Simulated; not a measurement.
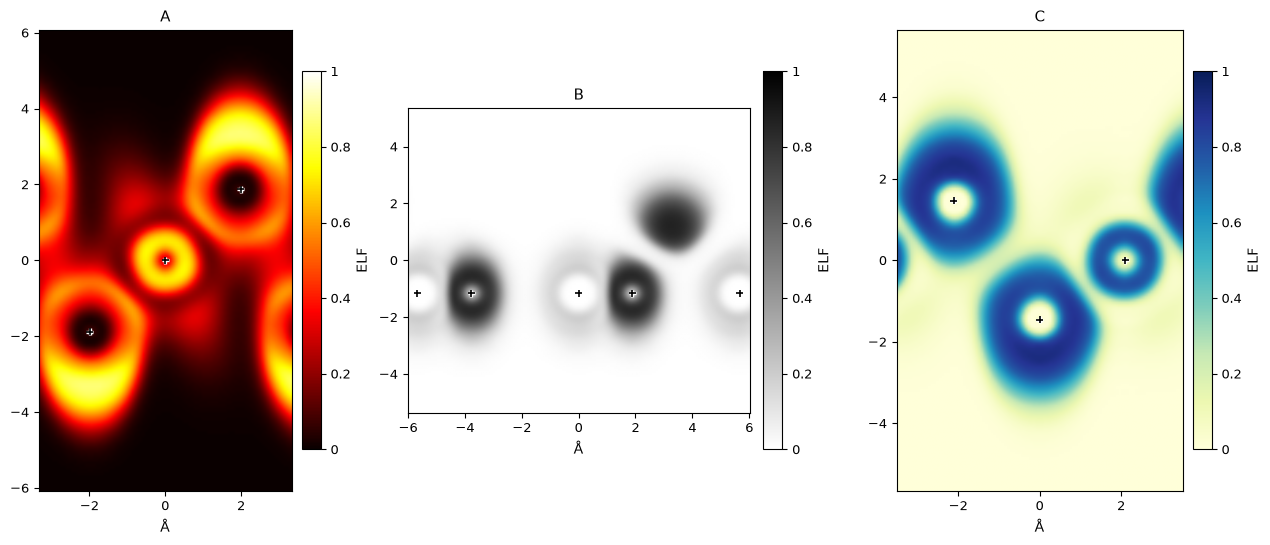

The ELF of 3 systems, each on a plane through atoms (crosses mark nuclei in the plane).

All numbers below come from DFT PBE+D3(BJ), scalar-relativistic, plane waves, PAW.

System 1: Zn$_{4}$NO$_{4}$ (slab), the (110) plane of the calculation cell, a cut from vacuum to vacuum. A point of a scan over the structure, not its minimum; PAW files of the earlier set (soft_1); spin-polarised.

```yaml
crystal:
  lattice:
    - [6.54370, 0.00000, 0.00000]
    - [-3.27185, 5.66701, 0.00000]
    - [0.00000, 0.00000, 15.50000]
  atoms:
    - { symbol: Zn, position: [0.16667, 0.33333, 0.25806] }
    - { symbol: Zn, position: [0.16667, 0.83333, 0.25806] }
    - { symbol: Zn, position: [0.66667, 0.33333, 0.25806] }
    - { symbol: Zn, position: [0.66667, 0.83333, 0.25806] }
    - { symbol: O, position: [0.33333, 0.16667, 0.25806] }
    - { symbol: O, position: [0.33333, 0.66667, 0.25806] }
    - { symbol: O, position: [0.83333, 0.16667, 0.25806] }
    - { symbol: O, position: [0.83333, 0.66667, 0.25806] }
    - { symbol: N, position: [0.33333, 0.41667, 0.40803] }
```

System 2: ZrS$_{2}$ (slab), the (110) plane of the calculation cell, a cut from vacuum to vacuum. PAW files of the earlier set (soft_1).

```yaml
crystal:
  lattice:
    - [3.64884, 0.00000, 0.00000]
    - [-1.82442, 3.15999, 0.00000]
    - [0.00000, 0.00000, 31.84163]
  atoms:
    - { symbol: S, position: [0.66667, 0.33333, 0.45419] }
    - { symbol: Zr, position: [0.00000, 0.00000, 0.50000] }
    - { symbol: S, position: [0.33333, 0.66667, 0.54581] }
```

System 3: Te$_{2}$Mo (slab), the (110) plane of the calculation cell, a cut from vacuum to vacuum. Computed without spin polarisation; PAW files of the earlier set (soft_1).

```
Mo Te
1.0
     3.44443    0.00000    0.00000
    -1.72221    2.98296    0.00000
     0.00000    0.00000   19.25531
Mo Te
1 2
Direct
  0.00000 0.00000 0.30525
  0.33333 0.66667 0.40276
  0.66667 0.33333 0.20773
```

Q: Which map belongs to which system?

A: Panel A is system 3, Te$_{2}$Mo: the plane holds Mo and Te. Te–Mo (2.73 Å): the ELF is about 0.45 at the midpoint. Panel B is system 1, Zn$_{4}$NO$_{4}$: the plane holds Zn and O. Zn–O (1.89 Å): the ELF peaks at about 0.80 in the valence shell of O, 0.6 Å from its nucleus, and is about 0.25 at the midpoint: no localised pair shows between them. Panel C is system 2, ZrS$_{2}$: the plane holds S and Zr. Zr–S (2.56 Å): the ELF peaks at about 0.85 in the valence shell of S, 0.8 Å from its nucleus, and is about 0.40 at the midpoint.

Wall time of the runs: PBE+D3(BJ) single point (3 atoms), 2.1 s on 2 threads of Intel Xeon 6975P-C (Granite Rapids); PBE+D3(BJ) cell relaxation (3 atoms), 15 s on one thread of Intel Xeon 6975P-C (Granite Rapids); PBE+D3(BJ) relaxation (9 atoms), 94 s on 4 threads of Arm Neoverse V1. Launch command of the longest: `dft run input.yaml --threads 4 --pin off --max-ram 12288MiB --backend cpu --events-out ev --progress --plain --runs-dir out`. The times give a sense of scale, and aren't a controlled comparison. The hosts were shared, and the program was a development build.
